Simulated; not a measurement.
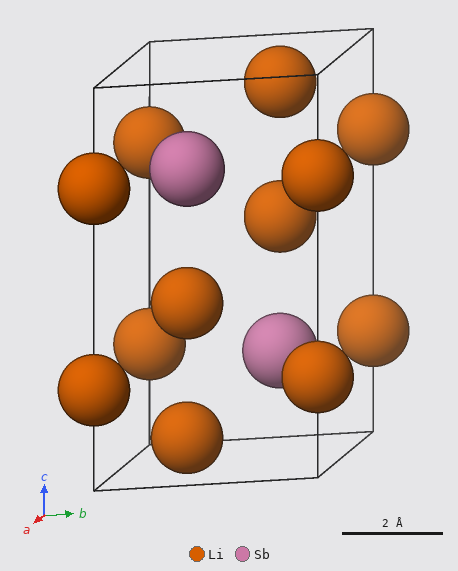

The crystal in a spheres-only representation, seen slightly off an axis. The box is the conventional unit cell; atoms on or close to its faces, edges and corners are drawn wherever they repeat.

**What composition does the cell have?**

Li3Sb. The cell holds 6 Li, 2 Sb, counting shared atoms by their share.

**Which Bravais lattice does it have?**

Primitive hexagonal.

**Which of the 230 space groups is it?**

P6_3/mmc (No. 194), with Li on 2b, Li on 4f and Sb on 2c.

Provenance: a structure as deposited in the Crystallography Open Database. Earlier steps of the study may have refined or changed the cell and positions. A calculation with the program used it as input.

Timing: a run of the PBE single point behind this (8 atoms in its input) took 1.6 s on 4 threads (processor not recorded). The program was a development build.
